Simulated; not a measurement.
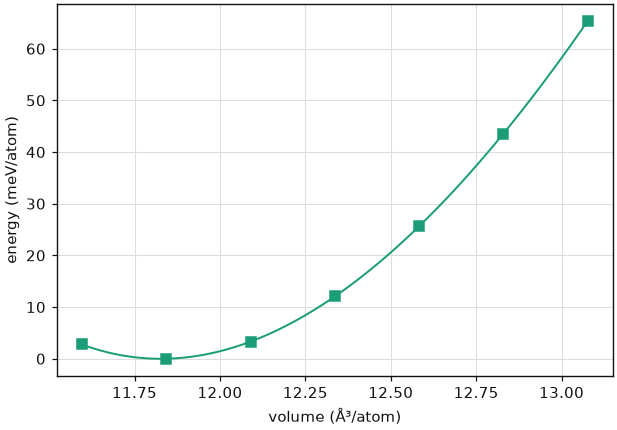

The plot gives the computed energy against volume.

Calculation: all-electron LAPW DFT, collinear spins; energies at scaled volumes of the given cell, shape and fractions fixed, counted from the fit's minimum, third-order Birch-Murnaghan fit. Level: PBE, collinear spin.

> For which of these solids was it computed?
A. CaNi₃, R-3m (No. 166)
B. VO₂, C2/m (No. 12)
C. NiSb, P6_3/mmc (No. 194)

B, VO₂: energy from 0.01 meV/atom to 65.36 meV/atom, V0 11.83 Å³/atom, B0 190 GPa. The others give: CaNi₃, energy from 0.05 meV/atom to 38.63 meV/atom, V0 14.63 Å³/atom, B0 109 GPa; NiSb, energy from 0.40 meV/atom to 58.21 meV/atom, V0 17.64 Å³/atom, B0 111 GPa.

For CaNi₃, limits of the calculation: shape and atomic fractions are frozen while scaling, which makes layered, chain and framework solids too stiff.

For NiSb, limits of the calculation: the program warns: seeded moment not kept; shape and atomic fractions are frozen while scaling, which makes layered, chain and framework solids too stiff.

For VO₂, limits of the calculation: shape and atomic fractions are frozen while scaling, which makes layered, chain and framework solids too stiff.

Cost: 3 timed runs behind this (PBE equation of state; inputs of 3 to 12 atoms) needed 96 s to 16 min of wall time each, on 4 to 8 threads of various Intel Xeon processors. The hosts were shared with other jobs. The program was a development build.
